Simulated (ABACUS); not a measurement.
**Electronic-structure run of Ge (part 1 of 2)**

The run: band-structure run of Ge (Fd-3m, 2 atoms in the cell). Method and program: Kohn-Sham DFT of a periodic cell, HCTH407, GBRV ultrasoft 1.5 PBE, no spin polarisation (ABACUS 3.10.1).

The structure derives from an entry of the Crystallography Open Database.

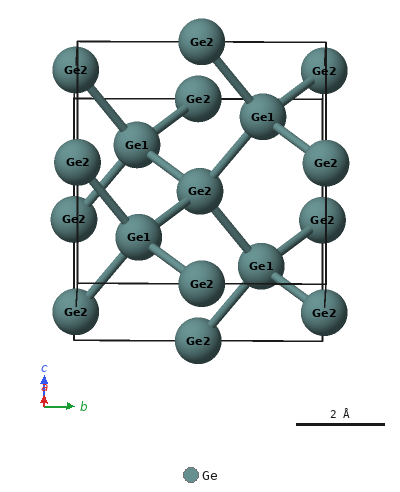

Figure 1. The structure as given in the input (ball-and-stick view of the cell 4 times as large as that of the calculation, set on its symmetry axes, seen at an oblique angle; atoms are numbered from 1 in the order of the input). Near neighbours in the crystal (not all of them lie inside the picture): Ge has 4 Ge at 2.45 Å.

## Input file
```
INPUT_PARAMETERS
suffix              Ge
calculation         scf
basis_type          pw
pseudo_dir          ./
symmetry            1
dft_functional      GGA_XC_HCTH_407
ecutwfc             40
pseudo_rcut         10
nspin               1
nbands              24
ks_solver           dav
smearing_method     fd
smearing_sigma      0.00367493
scf_thr             1e-08
scf_nmax            100
mixing_type         broyden
mixing_beta         0.7
cal_force           1
cal_stress          1
ecutrho             320
out_chg             1
kpar                4
```

## File STRU
```
ATOMIC_SPECIES
Ge 72.6300 ge_pbe_v1.4.uspp.F.UPF

LATTICE_CONSTANT
7.5601949712

LATTICE_VECTORS
0.0000000000 0.7071067812 0.7071067812
0.7071067812 0.0000000000 0.7071067812
0.7071067812 0.7071067812 0.0000000000

ATOMIC_POSITIONS
Cartesian

Ge
0.0
2
1.0606601718 1.0606601718 1.0606601718 1 1 1
0.7071067812 0.7071067812 0.7071067812 1 1 1
```

## File KPT
```
K_POINTS
0
Gamma
6 6 6 0 0 0
```

Run as:
```bash
OMP_NUM_THREADS=1 mpirun -np 4 abacus > log
```

## Log
```
ABACUS v3.10.1

               Atomic-orbital Based Ab-initio Computation at UStc

 ------------------------------------------------------------------------------------

 READING GENERAL INFORMATION
                           global_out_dir = OUT.Ge/
                           global_in_card = INPUT
                               pseudo_dir = ./
                              orbital_dir =
                                    DSIZE = 4
                                    GSIZE = 1

 READING UNITCELL INFORMATION
                                    ntype = 1
                  lattice constant (Bohr) = 7.56019
              lattice constant (Angstrom) = 4.00068

 READING ATOM TYPE 1
                               atom label = Ge
                      L=0, number of zeta = 1
                      L=1, number of zeta = 1
                      L=2, number of zeta = 1
             number of atom for this type = 2

                        TOTAL ATOM NUMBER = 2
CARTESIAN COORDINATES ( UNIT =       7.560194971200 Bohr ).
    atom                   x                   y                   z     mag                  vx                  vy                  vz
tauc_Ge1            1.0606601718        1.0606601718        1.0606601718  0.0000        0.0000000000        0.0000000000        0.0000000000
tauc_Ge2            0.7071067812        0.7071067812        0.7071067812  0.0000        0.0000000000        0.0000000000        0.0000000000

                          Volume (Bohr^3) = 305.551
                             Volume (A^3) = 45.278

 Lattice vectors: (Cartesian coordinate: in unit of a_0)
                   +0           +0.707107           +0.707107
            +0.707107                  +0           +0.707107
            +0.707107           +0.707107                  +0
 Reciprocal vectors: (Cartesian coordinate: in unit of 2 pi/a_0)
            -0.707107           +0.707107           +0.707107
            +0.707107           -0.707107           +0.707107
            +0.707107           +0.707107           -0.707107
 The esolver type has been set to : ksdft_pw

                PAO radial cut off (Bohr) = 10

 Read in pseudopotential file is ge_pbe_v1.4.uspp.F.UPF
                     pseudopotential type = US
          exchange-correlation functional = PBE
                 nonlocal core correction = 1
                        valence electrons = 14
                                     lmax = 2
                           number of zeta = 3
                     number of projectors = 6
                           L of projector = 0
                           L of projector = 0
                           L of projector = 1
                           L of projector = 1
                           L of projector = 2
                           L of projector = 2
 XC functional updated to : GGA_XC_HCTH_407
          exchange-correlation functional = GGA_XC_HCTH_407
     initial pseudo atomic orbital number = 18

 SETUP THE ELECTRONS NUMBER
            electron number of element Ge = 14
      total electron number of element Ge = 28
            AUTOSET number of electrons:  = 28
                           occupied bands = 14
                                   NBANDS = 24
                                   NLOCAL = 18

%%%%%%%%%%%%%%%%%%%%%%%%%%%%%%%%%%%%%%%%%%%%%%%%%%%%%%%%%%%%%%%%%%%%%%%%%%%%%%%%%%%%%%%%%%%%%%%%%%%%%%%%%%
 Warning: the number of valence electrons in pseudopotential > 4 for Ge: [Ar] 3d10 4s2 4p2
 Pseudopotentials with additional electrons can yield (more) accurate outcomes, but may be less efficient.
 If you're confident that your chosen pseudopotential is appropriate, you can safely ignore this warning.
%%%%%%%%%%%%%%%%%%%%%%%%%%%%%%%%%%%%%%%%%%%%%%%%%%%%%%%%%%%%%%%%%%%%%%%%%%%%%%%%%%%%%%%%%%%%%%%%%%%%%%%%%%

 SETUP THE PLANE WAVE BASIS
 energy cutoff for charge/potential (unit:Ry) = 160
            fft grid for charge/potential = [ 32, 32, 32 ]
                        fft grid division = [ 1, 1, 1 ]
        big fft grid for charge/potential = [ 45, 45, 45 ]
                                     nbxx = 91125
                                     nrxx = 32768

 SETUP PLANE WAVES FOR CHARGE/POTENTIAL
                    number of plane waves = 10417
                         number of sticks = 637

 PARALLEL PW FOR CHARGE/POTENTIAL
     PROC   COLUMNS(POT)             PW
        1            637          10417
 --------------- sum -------------------
        1            637          10417
                            number of |g| = 156
                                  max |g| = 230
                                  min |g| = 0

 energy cutoff for dense charge/potential (unit:Ry) = 320
      fft grid for dense charge/potential = [ 45, 45, 45 ]
                                     nrxx = 91125

 SETUP PLANE WAVES FOR dense CHARGE/POTENTIAL
                    number of plane waves = 29603
                         number of sticks = 1261

 PARALLEL PW FOR dense CHARGE/POTENTIAL
     PROC   COLUMNS(POT)             PW
        1           1261          29603
 --------------- sum -------------------
        1           1261          29603
                            number of |g| = 311
                                  max |g| = 461.5
                                  min |g| = 0

----------- Double Check Mixing Parameters Begin ------------
mixing_type: broyden
mixing_beta: 0.7
mixing_gg0: 1
mixing_gg0_min: 0.1
mixing_ndim: 8
----------- Double Check Mixing Parameters End ------------

 LATTICE VECTORS: (CARTESIAN COORDINATE: IN UNIT OF A0)
                   +0           +0.707107           +0.707107
            +0.707107                  +0           +0.707107
            +0.707107           +0.707107                  +0
                       right hand lattice = 1
                                   NORM_A = 1
                                   NORM_B = 1
                                   NORM_C = 1
                           ALPHA (DEGREE) = 60
                           BETA  (DEGREE) = 60
                           GAMMA (DEGREE) = 60

 The lattice vectors have been changed (STRU_SIMPLE.cif)

(for optimal symmetric configuration:)
                             BRAVAIS TYPE = 3
                     BRAVAIS LATTICE NAME = 03. Cubic F (face-centered)
                                    ibrav = 3
                                    IBRAV = 3
                                  BRAVAIS = FACE CENTERED CUBIC
                       LATTICE CONSTANT A = 1.41421
Original cell was already a primitive cell.
                        ROTATION MATRICES = 48
              PURE POINT GROUP OPERATIONS = 24
                   SPACE GROUP OPERATIONS = 48
                                       C2 = 3
                                       C3 = 8
                                       C4 = 0
                                       C6 = 0
                                       S1 = 6
                                       S3 = 0
                                       S4 = 6
                                       S6 = 0
                              POINT GROUP = T_d
               POINT GROUP IN SPACE GROUP = O_h

 SETUP K-POINTS
                                    nspin = 1
                   Input type of k points = Monkhorst-Pack(Gamma)
                                   nkstot = 216
                       right hand lattice = 1
(for reciprocal lattice: )
                             BRAVAIS TYPE = 2
                     BRAVAIS LATTICE NAME = 02. Cubic I (body-centered)
                                    ibrav = 2
                       right hand lattice = 1
(for k-lattice: )
                             BRAVAIS TYPE = 2
                     BRAVAIS LATTICE NAME = 02. Cubic I (body-centered)
                                    ibrav = 2
                       right hand lattice = 1
                        ROTATION MATRICES = 48
                               nkstot_ibz = 16
K-POINTS REDUCTION ACCORDING TO SYMMETRY
     IBZ    DIRECT_X    DIRECT_Y    DIRECT_Z  WEIGHT  ibz2bz
       1  0.00000000  0.00000000  0.00000000  0.0046       0
       2  0.16666667  0.16666667  0.16666667  0.0370       1
       3  0.33333333  0.33333333  0.33333333  0.0370       2
       4  0.50000000  0.50000000  0.50000000  0.0185       3
       5  0.16666667  0.16666667  0.00000000  0.0278       7
       6  0.33333333  0.33333333  0.16666667  0.1111       8
       7  0.50000000  0.50000000  0.33333333  0.1111       9
       8  0.50000000  0.33333333  0.33333333  0.1111      10
       9  0.33333333  0.16666667  0.16666667  0.0556      11
      10  0.33333333  0.33333333  0.00000000  0.0278      14
      11  0.50000000  0.50000000  0.16666667  0.1111      15
      12 -0.33333333  0.33333333  0.33333333  0.0556      16
      13  0.50000000  0.50000000  0.00000000  0.0139      21
      14  0.50000000  0.33333333  0.16666667  0.1111      51
      15  0.50000000  0.33333333 -0.33333333  0.1111      52
      16  0.50000000  0.33333333 -0.16666667  0.0556      58

                               nkstot now = 16
[... K-POINTS DIRECT COORDINATES: 16 rows ...]

           k-point number in this process = 4
       minimum distributed K point number = 4
[... stars of the k points ...]

[... K-POINTS CARTESIAN COORDINATES: 4 rows ...]

[... K-POINTS DIRECT COORDINATES: 4 rows ...]

 SETUP PLANE WAVES FOR WAVE FUNCTIONS
     energy cutoff for wavefunc (unit:Ry) = 40
              fft grid for wave functions = [ 32, 32, 32 ]
                    number of plane waves = 1639
                         number of sticks = 187

 PARALLEL PW FOR WAVE FUNCTIONS
     PROC   COLUMNS(POT)             PW
        1            187           1639
 --------------- sum -------------------
        1            187           1639

 SETUP NONLOCAL PSEUDOPOTENTIALS IN PLANE WAVE BASIS
 Ge non-local projectors:
 projector 1 L=0
 projector 2 L=0
 projector 3 L=1
 projector 4 L=1
 projector 5 L=2
 projector 6 L=2
      TOTAL NUMBER OF NONLOCAL PROJECTORS = 36

 Init Non-Local PseudoPotential table :
 Init Non-Local-Pseudopotential done.

                                     npwx = 1315

 Make real space PAO into reciprocal space.
       max mesh points in Pseudopotential = 695
     dq(describe PAO in reciprocal space) = 0.01
                                    max q = 763

 number of pseudo atomic orbitals for Ge is 3
WARNING: norm of atomic wavefunction # 3 of atomic type Ge is 0.999782, renormalized

 -------------------------------------------
 SELF-CONSISTENT
 -------------------------------------------
                                 init_chg = atomic

 PW ALGORITHM --------------- ION=   1  ELEC=   1--------------------------------

 Notice: Threshold on eigenvalues was too large.
 hsover_error=0.28 > DRHO=0.0504007
 Origin diag ethr = 0.01
 New diag ethr = 0.000180002

 Density error is 0.0507670470986
                          Error Threshold = 0.000180002486092
----------------------------------------------------------
     Energy           Rydberg                 eV
----------------------------------------------------------
 E_KohnSham     -431.8316572086      -5875.3711148192
 E_Harris       -428.9769644644      -5836.5310274589
 E_Fermi        0.5828705729         7.9303609879
----------------------------------------------------------

 PW ALGORITHM --------------- ION=   1  ELEC=   2--------------------------------

 Density error is 0.00524672454177
                          Error Threshold = 0.000181310882495
```
